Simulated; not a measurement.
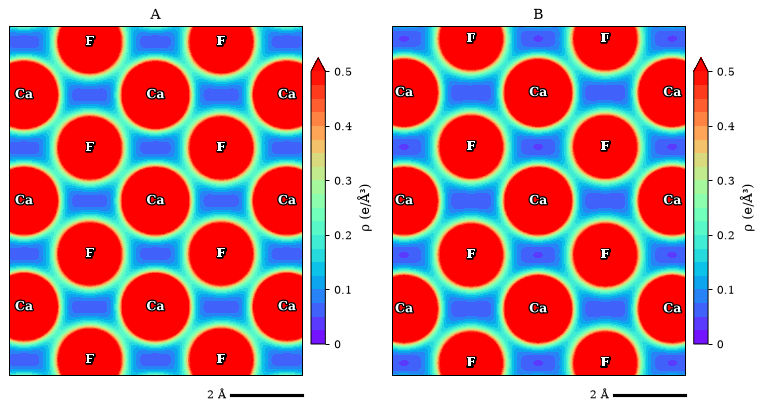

CaF2. The valence electron density of two cells that differ in size, on the (100) plane of each (indices in the axes of the calculation cell), at one length scale and on one colour scale: B has 14.7 Å³ an atom and A 13.9.

The calculation used Kohn-Sham DFT of a periodic cell, r2SCAN, built-in PAW.

In a PAW calculation such maps are meaningful between the atoms, not at the nuclei.

The larger cell:

```yaml
crystal:
  lattice:
    - [3.79892, 0.00000, 0.00000]
    - [0.00000, 3.79892, 0.00000]
    - [0.00000, 0.00000, 3.06267]
  atoms:
    - { symbol: Ca, position: [0.00000, 0.00000, 0.50000] }
    - { symbol: F, position: [0.50000, 0.00000, 0.00000] }
    - { symbol: F, position: [0.00000, 0.50000, 0.00000] }
```

The smaller cell: a = 3.724 Å, b = 3.724 Å, c = 3.003 Å, α = 90.00°, β = 90.00°, γ = 90.00°.

What changes from the larger cell to the smaller?

From the larger cell to the smaller, the shortest Ca–F contact goes from 2.44 to 2.39 Å, and the density at its midpoint from 0.18 to 0.21 e/Å³; the pressure goes from −6 to −1.8 GPa.

Of two timed runs behind this (r2SCAN single point; inputs of 3 atoms), the shorter took 4.2 s of wall time and the longer 4.8 s, on one thread of Intel Xeon at 2.3 GHz. Launch command: `dft run input.yaml --threads 1 --pin off --max-ram 3584MiB --backend cpu --events-out ev --progress --plain --runs-dir out`. The hosts were shared, and the program was a development build.
